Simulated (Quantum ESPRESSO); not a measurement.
**Single-point calculation, with input and output: CdSe**

CdSe (P6₃mc, 4 atoms in the cell), computed with Kohn-Sham DFT of a periodic cell, PBE, SSSP 1.3 efficiency PBE, no spin polarisation (Quantum ESPRESSO 7.5).

The structure derives from an entry of the Crystallography Open Database.

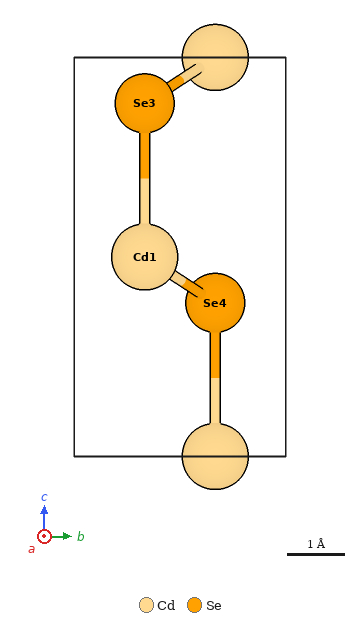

*The input geometry (ball-and-stick view of the cell of the calculation, along the a axis; atoms are numbered from 1 in the order of the input).*

Near neighbours in the crystal (not all of them lie inside the picture): Cd has 4 Se at 2.61 to 2.70 Å; Se has 4 Cd at 2.61 to 2.70 Å.

## The input
```
&CONTROL
  calculation = 'scf'
  prefix = 'pwscf'
  outdir = './tmp'
  pseudo_dir = './pseudo'
  tprnfor = .true.
  tstress = .true.
  disk_io = 'nowf'
/
&SYSTEM
  ibrav = 0
  nat = 4
  ntyp = 2
  ecutwfc = 60
  ecutrho = 480
  nbnd = 26
  occupations = 'smearing'
  smearing = 'gaussian'
  degauss = 0.00367493
/
&ELECTRONS
  conv_thr = 1d-12
  electron_maxstep = 120
  mixing_beta = 0.5
/
ATOMIC_SPECIES
Cd   112.4140 Cd.pbe-dn-rrkjus_psl.0.3.1.UPF
Se    78.9710 Se_pbe_v1.uspp.F.UPF
CELL_PARAMETERS angstrom
   4.3000000000    0.0000000000    0.0000000000
  -2.1500000000    3.7239092363    0.0000000000
   0.0000000000    0.0000000000    7.0200000000
ATOMIC_POSITIONS crystal
Cd     0.6666666667    0.3333333333    0.5000000000
Cd     0.3333333333    0.6666666667    0.0000000000
Se     0.6666666667    0.3333333333    0.8850000000
Se     0.3333333333    0.6666666667    0.3850000000
K_POINTS automatic
7 7 4 0 0 0
```

Hardware: 1 thread of Arm Neoverse V2, 24 GiB of memory available, shared host.

Run as:
```bash
OMP_NUM_THREADS=1 pw.x -in pw.in > pw.out
```

## The program's output
```
This program is part of the open-source Quantum ESPRESSO suite
     for quantum simulation of materials; please cite
         "P. Giannozzi et al., J. Phys.:Condens. Matter 21 395502 (2009);
         "P. Giannozzi et al., J. Phys.:Condens. Matter 29 465901 (2017);
         "P. Giannozzi et al., J. Chem. Phys. 152 154105 (2020);
          URL
     in publications or presentations arising from this work. More details at

     file Cd.pbe-dn-rrkjus_psl.0.3.1.UPF: wavefunction(s)  4D renormalized
     Message from routine setup:
     using ibrav=0 with symmetry is DISCOURAGED, use correct ibrav instead

     G-vector sticks info
     --------------------
     sticks:   dense  smooth     PW     G-vecs:    dense   smooth      PW
     Sum        2185    1099    313               134601    47531    7271

     Using Slab Decomposition

     bravais-lattice index     =            0
     lattice parameter (alat)  =       8.1258  a.u.
     unit-cell volume          =     758.5798 (a.u.)^3
     number of atoms/cell      =            4
     number of atomic types    =            2
     number of electrons       =        36.00
     number of Kohn-Sham states=           26
     kinetic-energy cutoff     =      60.0000  Ry
     charge density cutoff     =     480.0000  Ry
     scf convergence threshold =      1.0E-12
     mixing beta               =       0.5000
     number of iterations used =            8  plain     mixing
     Exchange-correlation= SLA  PW   PBE  PBE
                           (   1   4   3   4   0   0   0)

     celldm(1)=   8.125822  celldm(2)=   0.000000  celldm(3)=   0.000000
     celldm(4)=   0.000000  celldm(5)=   0.000000  celldm(6)=   0.000000

     crystal axes: (cart. coord. in units of alat)
               a(1) = (   1.000000   0.000000   0.000000 )
               a(2) = (  -0.500000   0.866025   0.000000 )
               a(3) = (   0.000000   0.000000   1.632558 )

     reciprocal axes: (cart. coord. in units 2 pi/alat)
               b(1) = (  1.000000  0.577350 -0.000000 )
               b(2) = (  0.000000  1.154701  0.000000 )
               b(3) = (  0.000000 -0.000000  0.612536 )

     PseudoPot. # 1 for Cd read from file:
     Cd.pbe-dn-rrkjus_psl.0.3.1.UPF
     Pseudo is Ultrasoft + core correction, Zval = 12.0
     Generated using "atomic" code by A. Dal Corso  v.5.0.99 svn rev. 10869
     Using radial grid of 1239 points,  6 beta functions with:
                l(1) =   0
                l(2) =   0
                l(3) =   1
                l(4) =   1
                l(5) =   2
                l(6) =   2
     Q(r) pseudized with 0 coefficients

     PseudoPot. # 2 for Se read from file:
     Se_pbe_v1.uspp.F.UPF
     Pseudo is Ultrasoft + core correction, Zval =  6.0
     Generated by new atomic code, or converted to UPF format
     Using radial grid of  877 points,  6 beta functions with:
                l(1) =   0
                l(2) =   0
                l(3) =   1
                l(4) =   1
                l(5) =   2
                l(6) =   2
     Q(r) pseudized with  8 coefficients,  rinner =    1.300   1.300   1.300
                                                       1.300   1.300

     atomic species   valence    mass     pseudopotential
     Cd               12.00   112.41400     Cd( 1.00)
     Se                6.00    78.97100     Se( 1.00)

     12 Sym. Ops. (no inversion) found ( 6 have fractional translation)

   Cartesian axes

     site n.     atom                  positions (alat units)
         1        Cd     tau(   1) = (   0.5000000   0.2886751   0.8162791  )
         2        Cd     tau(   2) = (  -0.0000000   0.5773503   0.0000000  )
         3        Se     tau(   3) = (   0.5000000   0.2886751   1.4448140  )
         4        Se     tau(   4) = (  -0.0000000   0.5773503   0.6285349  )

     number of k points=    24  Gaussian smearing, width (Ry)=  0.0037
                       cart. coord. in units 2pi/alat
        k(    1) = (   0.0000000   0.0000000   0.0000000), wk =   0.0102041
        k(    2) = (   0.0000000   0.0000000   0.1531339), wk =   0.0204082
        k(    3) = (   0.0000000   0.0000000  -0.3062678), wk =   0.0102041
        k(    4) = (   0.0000000   0.1649572   0.0000000), wk =   0.0612245
        k(    5) = (   0.0000000   0.1649572   0.1531339), wk =   0.1224490
        k(    6) = (   0.0000000   0.1649572  -0.3062678), wk =   0.0612245
        k(    7) = (   0.0000000   0.3299144   0.0000000), wk =   0.0612245
        k(    8) = (   0.0000000   0.3299144   0.1531339), wk =   0.1224490
        k(    9) = (   0.0000000   0.3299144  -0.3062678), wk =   0.0612245
        k(   10) = (   0.0000000   0.4948717   0.0000000), wk =   0.0612245
        k(   11) = (   0.0000000   0.4948717   0.1531339), wk =   0.1224490
        k(   12) = (   0.0000000   0.4948717  -0.3062678), wk =   0.0612245
        k(   13) = (   0.1428571   0.2474358   0.0000000), wk =   0.0612245
        k(   14) = (   0.1428571   0.2474358   0.1531339), wk =   0.1224490
        k(   15) = (   0.1428571   0.2474358  -0.3062678), wk =   0.0612245
        k(   16) = (   0.1428571   0.4123930   0.0000000), wk =   0.1224490
        k(   17) = (   0.1428571   0.4123930   0.1531339), wk =   0.2448980
        k(   18) = (   0.1428571   0.4123930  -0.3062678), wk =   0.1224490
        k(   19) = (   0.1428571   0.5773503   0.0000000), wk =   0.0612245
        k(   20) = (   0.1428571   0.5773503   0.1531339), wk =   0.1224490
        k(   21) = (   0.1428571   0.5773503  -0.3062678), wk =   0.0612245
        k(   22) = (   0.2857143   0.4948717   0.0000000), wk =   0.0612245
        k(   23) = (   0.2857143   0.4948717   0.1531339), wk =   0.1224490
        k(   24) = (   0.2857143   0.4948717  -0.3062678), wk =   0.0612245

     Dense  grid:   134601 G-vectors     FFT dimensions: (  60,  60,  96)

     Smooth grid:    47531 G-vectors     FFT dimensions: (  45,  45,  72)

     Initial potential from superposition of free atoms

     starting charge      35.9901, renormalised to      36.0000
     Starting wfcs are   26 randomized atomic wfcs

     Self-consistent Calculation

     iteration #  1     ecut=    60.00 Ry     beta= 0.50
     Davidson diagonalization with overlap
     ethr =  1.00E-02,  avg # of iterations =  4.6

     Threshold (ethr) on eigenvalues was too large:
     Diagonalizing with lowered threshold

     Davidson diagonalization with overlap
     ethr =  3.35E-04,  avg # of iterations =  3.1

     total energy              =    -331.85146478 Ry
     estimated scf accuracy    <       0.12115584 Ry

     iteration #  2     ecut=    60.00 Ry     beta= 0.50
     Davidson diagonalization with overlap
     ethr =  3.37E-04,  avg # of iterations =  2.0

     total energy              =    -331.87525801 Ry
     estimated scf accuracy    <       0.00757945 Ry

     iteration #  3     ecut=    60.00 Ry     beta= 0.50
     Davidson diagonalization with overlap
     ethr =  2.11E-05,  avg # of iterations =  6.1

     total energy              =    -331.87651205 Ry
     estimated scf accuracy    <       0.00123890 Ry

     iteration #  4     ecut=    60.00 Ry     beta= 0.50
     Davidson diagonalization with overlap
     ethr =  3.44E-06,  avg # of iterations =  4.2

     total energy              =    -331.87670598 Ry
     estimated scf accuracy    <       0.00016228 Ry

     iteration #  5     ecut=    60.00 Ry     beta= 0.50
     Davidson diagonalization with overlap
     ethr =  4.51E-07,  avg # of iterations =  5.0

     total energy              =    -331.87675445 Ry
     estimated scf accuracy    <       0.00000503 Ry

     iteration #  6     ecut=    60.00 Ry     beta= 0.50
     Davidson diagonalization with overlap
     ethr =  1.40E-08,  avg # of iterations = 10.2

     total energy              =    -331.87676861 Ry
     estimated scf accuracy    <       0.00000093 Ry

     iteration #  7     ecut=    60.00 Ry     beta= 0.50
     Davidson diagonalization with overlap
     ethr =  2.59E-09,  avg # of iterations =  4.1

     total energy              =    -331.87676904 Ry
     estimated scf accuracy    <       0.00000011 Ry

     iteration #  8     ecut=    60.00 Ry     beta= 0.50
     Davidson diagonalization with overlap
     ethr =  3.07E-10,  avg # of iterations =  5.7

     total energy              =    -331.87676910 Ry
     estimated scf accuracy    <       0.00000003 Ry

     iteration #  9     ecut=    60.00 Ry     beta= 0.50
     Davidson diagonalization with overlap
     ethr =  7.48E-11,  avg # of iterations =  3.2

     total energy              =    -331.87676911 Ry
     estimated scf accuracy    <          5.0E-10 Ry

     iteration # 10     ecut=    60.00 Ry     beta= 0.50
     Davidson diagonalization with overlap
     ethr =  1.38E-12,  avg # of iterations =  9.4

     total energy              =    -331.87676911 Ry
     estimated scf accuracy    <          1.1E-09 Ry

     iteration # 11     ecut=    60.00 Ry     beta= 0.50
     Davidson diagonalization with overlap
     ethr =  1.38E-12,  avg # of iterations =  2.0

     total energy              =    -331.87676911 Ry
     estimated scf accuracy    <          1.9E-11 Ry

     iteration # 12     ecut=    60.00 Ry     beta= 0.50
     Davidson diagonalization with overlap
     ethr =  1.00E-13,  avg # of iterations =  6.0

     total energy              =    -331.87676911 Ry
     estimated scf accuracy    <          1.7E-11 Ry

     iteration # 13     ecut=    60.00 Ry     beta= 0.50
     Davidson diagonalization with overlap
     ethr =  1.00E-13,  avg # of iterations =  1.0

     total energy              =    -331.87676911 Ry
     estimated scf accuracy    <          2.8E-12 Ry

     iteration # 14     ecut=    60.00 Ry     beta= 0.50
     Davidson diagonalization with overlap
     ethr =  1.00E-13,  avg # of iterations =  1.0

     End of self-consistent calculation

          k = 0.0000 0.0000 0.0000 (  5907 PWs)   bands (ev):

    -7.4750  -7.1047  -2.7161  -2.7161  -2.6593  -2.6593  -2.6524  -2.3497
    -2.3497  -2.2836  -2.2836  -2.0060   0.8787   4.4160   4.4160   5.1281
     5.1416   5.1416   5.8190   7.2387  11.0056  11.0056  11.2611  12.1237
    12.1237  12.8451

          k = 0.0000 0.0000 0.1531 (  5919 PWs)   bands (ev):

    -7.4207  -7.1584  -2.7099  -2.7099  -2.6697  -2.6697  -2.6117  -2.3382
    -2.3382  -2.2915  -2.2915  -2.1898   1.3921   3.9629   4.5150   4.5150
     5.0273   5.0273   6.8501   7.3423  10.8188  11.0896  11.0896  11.8492
    11.8492  12.1057

          k = 0.0000 0.0000-0.3063 (  5960 PWs)   bands (ev):

    -7.2892  -7.2892  -2.6919  -2.6919  -2.6919  -2.6919  -2.4619  -2.4619
    -2.3131  -2.3131  -2.3131  -2.3131   2.5637   2.5637   4.7635   4.7635
     4.7635   4.7635   7.4565   7.4565  10.9502  10.9502  11.3860  11.3860
    11.3860  11.3860

          k = 0.0000 0.1650 0.0000 (  5913 PWs)   bands (ev):

    -7.4114  -7.0739  -2.6893  -2.6793  -2.6306  -2.6254  -2.6173  -2.3613
    -2.3508  -2.3052  -2.2797  -1.9721   1.0018   3.5502   3.9425   4.1579
     4.9766   4.9915   6.9388   8.0551  10.4860  11.3375  11.3977  11.8973
    12.4787  12.6110

          k = 0.0000 0.1650 0.1531 (  5939 PWs)   bands (ev):

    -7.3613  -7.1221  -2.6817  -2.6742  -2.6380  -2.6365  -2.5831  -2.3462
    -2.3392  -2.3264  -2.2890  -2.1297   1.4560   3.4186   3.7439   4.2675
     4.7042   4.8446   7.4886   8.1438  10.4097  10.9341  11.3607  11.4554
    12.3209  12.4033

          k = 0.0000 0.1650-0.3063 (  5948 PWs)   bands (ev):

    -7.2407  -7.2407  -2.6608  -2.6608  -2.6583  -2.6583  -2.4561  -2.4561
    -2.3129  -2.3129  -2.2920  -2.2920   2.4424   2.4424   4.1576   4.1576
     4.5450   4.5450   8.1671   8.1671  10.3030  10.3030  11.6388  11.6388
    11.8142  11.8142

          k = 0.0000 0.3299 0.0000 (  5947 PWs)   bands (ev):

    -7.2594  -7.0112  -2.6359  -2.6230  -2.5485  -2.5247  -2.4961  -2.3846
    -2.3409  -2.3265  -2.2709  -1.9004   1.1941   2.3528   2.7014   3.6615
     4.5579   4.6135   7.9368   8.5829  10.3230  10.9529  11.7730  12.3694
    12.7908  13.1510

          k = 0.0000 0.3299 0.1531 (  5942 PWs)   bands (ev):

    -7.2209  -7.0451  -2.6234  -2.6157  -2.5615  -2.5541  -2.4705  -2.3797
    -2.3315  -2.3127  -2.2821  -2.0186   1.3701   2.2365   2.9121   3.7868
     4.4476   4.4565   7.9528   8.7102  10.3348  10.4401  11.9762  12.0354
    12.5692  13.4259

          k = 0.0000 0.3299-0.3063 (  5938 PWs)   bands (ev):

    -7.1307  -7.1307  -2.5927  -2.5927  -2.5903  -2.5903  -2.4245  -2.4245
    -2.3077  -2.3077  -2.2052  -2.2052   1.7732   1.7732   3.7546   3.7546
     4.1062   4.1062   8.4717   8.4717  10.1000  10.1000  12.0187  12.0187
    12.6853  12.6853

          k = 0.0000 0.4949 0.0000 (  5964 PWs)   bands (ev):

    -7.1189  -6.9773  -2.6032  -2.6022  -2.4883  -2.4425  -2.4061  -2.3915
    -2.3160  -2.2614  -2.1523  -1.8907   0.9542   1.5495   2.4945   3.3134
     4.0082   4.3375   8.3208   8.4605  10.0055  11.1839  11.7983  12.8453
    13.0658  14.3221

          k = 0.0000 0.4949 0.1531 (  5950 PWs)   bands (ev):

    -7.0950  -6.9947  -2.5988  -2.5853  -2.5033  -2.4995  -2.3992  -2.3667
    -2.3108  -2.2730  -2.1233  -1.9403   0.8979   1.3357   2.9639   3.4478
     4.1429   4.1676   7.9589   8.5378  10.2517  10.3750  12.1765  12.3793
    13.1408  14.4161

          k = 0.0000 0.4949-0.3063 (  5946 PWs)   bands (ev):

    -7.0415  -7.0415  -2.5689  -2.5689  -2.5428  -2.5428  -2.3744  -2.3744
    -2.2951  -2.2951  -2.0419  -2.0419   1.0083   1.0083   3.7905   3.7905
     3.8153   3.8153   8.1660   8.1660   9.9568   9.9568  12.7949  12.7949
    13.1645  13.1645

          k = 0.1429 0.2474 0.0000 (  5962 PWs)   bands (ev):

    -7.3034  -7.0274  -2.6530  -2.6289  -2.5727  -2.5603  -2.5350  -2.3732
    -2.3532  -2.3272  -2.2725  -1.9182   1.1738   2.8235   2.8736   3.6823
     4.5655   4.7184   7.8547   8.9263  10.2451  10.9049  11.6184  11.6456
    12.8792  13.1594

          k = 0.1429 0.2474 0.1531 (  5942 PWs)   bands (ev):

    -7.2612  -7.0656  -2.6419  -2.6240  -2.5814  -2.5760  -2.5125  -2.3675
    -2.3408  -2.3302  -2.2815  -2.0486   1.4614   2.6040   3.1027   3.7586
     4.4076   4.5608   8.0796   8.9939  10.2630  10.5229  11.2391  11.7188
    12.6090  13.0746

          k = 0.1429 0.2474-0.3063 (  5950 PWs)   bands (ev):

    -7.1615  -7.1615  -2.6194  -2.6194  -2.5950  -2.5950  -2.4416  -2.4416
    -2.3116  -2.3116  -2.2347  -2.2347   2.0372   2.0372   3.8297   3.8297
     4.0804   4.0804   8.7964   8.7964  10.0295  10.0295  11.4865  11.4865
    12.5694  12.5694

          k = 0.1429 0.4124 0.0000 (  5960 PWs)   bands (ev):

    -7.1539  -6.9823  -2.6219  -2.5828  -2.5059  -2.4809  -2.3865  -2.3768
    -2.3352  -2.3089  -2.2244  -1.8569   1.1382   1.8660   2.5243   3.0382
     4.0775   4.2067   8.6709   9.2381  10.1164  10.9546  11.3700  12.6026
    12.7628  13.5858

          k = 0.1429 0.4124 0.1531 (  5962 PWs)   bands (ev):

    -7.1258  -7.0042  -2.6037  -2.5808  -2.5199  -2.5070  -2.3980  -2.3838
    -2.3212  -2.3013  -2.1946  -1.9355   1.1352   1.6629   2.9241   3.2077
     3.8836   4.3001   8.4163   9.2792  10.2100  10.6102  11.4881  11.9960
    12.7845  13.6751

          k = 0.1429 0.4124-0.3063 (  5952 PWs)   bands (ev):

    -7.0619  -7.0619  -2.5700  -2.5700  -2.5443  -2.5443  -2.4001  -2.4001
    -2.3062  -2.3062  -2.0845  -2.0845   1.3122   1.3122   3.4425   3.4425
     3.9173   3.9173   8.7159   8.7159  10.2596  10.2596  11.8340  11.8340
    12.8903  12.8903

          k = 0.1429 0.5774 0.0000 (  5966 PWs)   bands (ev):

    -7.0721  -6.9770  -2.6136  -2.5671  -2.4791  -2.4322  -2.3954  -2.3768
    -2.3245  -2.2759  -2.0245  -1.9028   0.9783   1.4162   2.5225   2.9982
     3.7776   3.8997   8.9138   9.1766   9.8427  11.2523  11.5591  12.8381
    13.3233  14.2080

          k = 0.1429 0.5774 0.1531 (  5961 PWs)   bands (ev):

    -7.0548  -6.9873  -2.5922  -2.5671  -2.4949  -2.4853  -2.3877  -2.3593
    -2.3191  -2.2887  -2.0076  -1.9211   0.8924   1.2088   2.7760   3.3361
     3.6589   4.0499   8.4641   9.1668  10.3618  10.4229  11.2966  12.9330
    13.1942  14.1348

          k = 0.1429 0.5774-0.3063 (  5964 PWs)   bands (ev):

    -7.0175  -7.0175  -2.5511  -2.5511  -2.5358  -2.5358  -2.3688  -2.3688
    -2.3064  -2.3064  -1.9654  -1.9654   0.9325   0.9325   3.2166   3.2166
     3.9895   3.9895   8.5357   8.5357  10.2492  10.2492  12.0011  12.0011
    13.5200  13.5200

          k = 0.2857 0.4949 0.0000 (  5968 PWs)   bands (ev):

    -7.0479  -6.9813  -2.6234  -2.5182  -2.4706  -2.4696  -2.3675  -2.3600
    -2.3441  -2.2998  -2.0114  -1.8519   1.1536   1.4268   2.2321   2.9940
     3.4764   3.6833   9.5627   9.6222  10.0258  11.5550  11.8932  12.3180
    12.6546  13.8442

          k = 0.2857 0.4949 0.1531 (  5973 PWs)   bands (ev):

    -7.0346  -6.9874  -2.5980  -2.5291  -2.4943  -2.4861  -2.3705  -2.3645
    -2.3311  -2.3141  -1.9860  -1.8735   1.0432   1.2467   2.3792   3.2402
     3.4364   3.9618   9.1147   9.5620  10.1858  11.1923  11.3281  12.0462
    13.2225  13.7085

          k = 0.2857 0.4949-0.3063 (  5970 PWs)   bands (ev):

    -7.0074  -7.0074  -2.5425  -2.5425  -2.5231  -2.5231  -2.3715  -2.3715
    -2.3240  -2.3240  -1.9281  -1.9281   1.0265   1.0265   2.7823   2.7823
     4.0423   4.0423   8.8956   8.8956  10.8966  10.8966  11.4347  11.4347
    13.2058  13.2058

     the Fermi energy is     5.6166 ev

!    total energy              =    -331.87676911 Ry
     estimated scf accuracy    <          1.2E-14 Ry
     smearing contrib. (-TS)   =      -0.00000000 Ry
     internal energy E=F+TS    =    -331.87676911 Ry

     The total energy is F=E-TS. E is the sum of the following terms:
     one-electron contribution =    -102.47994385 Ry
     hartree contribution      =      79.38757810 Ry
     xc contribution           =    -145.29053832 Ry
     ewald contribution        =    -163.49386505 Ry

     convergence has been achieved in  14 iterations

     Forces acting on atoms (cartesian axes, Ry/au):

     atom    1 type  1   force =     0.00000000    0.00000000    0.01113453
     atom    2 type  1   force =     0.00000000    0.00000000    0.01113453
     atom    3 type  2   force =     0.00000000   -0.00000000   -0.01113453
     atom    4 type  2   force =    -0.00000000   -0.00000000   -0.01113453

     Total force =     0.022269     Total SCF correction =     0.000000

     Computing stress (Cartesian axis) and pressure

          total   stress  (Ry/bohr**3)                   (kbar)     P=       30.45
   0.00025362   0.00000000  -0.00000000           37.31        0.00       -0.00
   0.00000000   0.00025362  -0.00000000            0.00       37.31       -0.00
   0.00000000   0.00000000   0.00011379            0.00        0.00       16.74

=------------------------------------------------------------------------------=
   JOB DONE.
=------------------------------------------------------------------------------=
```

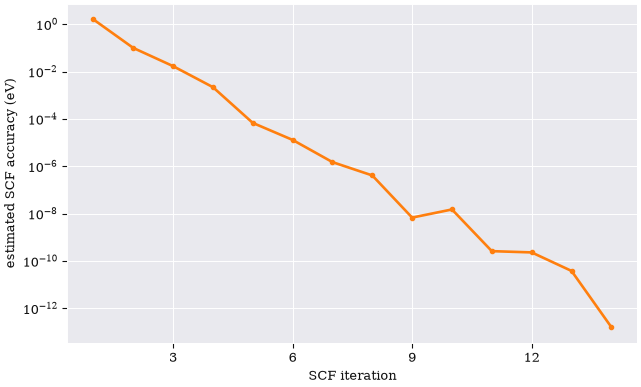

*Convergence of the self-consistent field: estimated SCF accuracy against the iteration.*

The field takes 14 iterations in all.

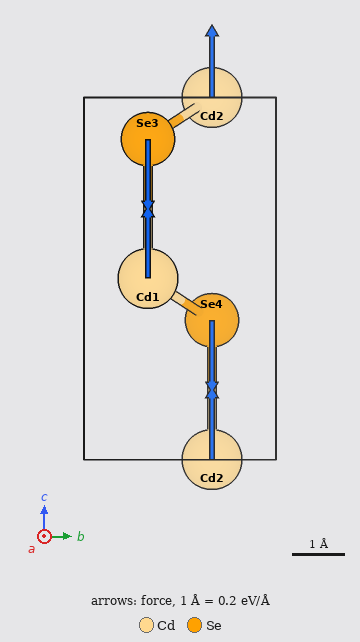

*Forces on the atoms as blue arrows (ball-and-stick view of the cell of the calculation, along the a axis; atoms are numbered from 1 in the order of the input).*

The largest act on Se4 (0.29 eV/Å); Cd1, Cd2 (0.29 eV/Å); Se3 (0.29 eV/Å). The geometry is not a stationary point of this energy.

## Results in brief

| quantity | value |
| --- | --- |
| outcome | converged |
| space group (tolerance 0.01 Å) | P6₃mc (186) |
| electrons treated | 36 |
| free energy | −4515.4135 eV |
| Fermi energy | 5.617 eV |
| gap on the k-point mesh | 0.68 eV |
| pressure | 3.05 GPa |
| largest force (length of the vector) | 0.286 eV/Å |
| wall time | 2.5 min |
| peak memory | 0.56 GiB |
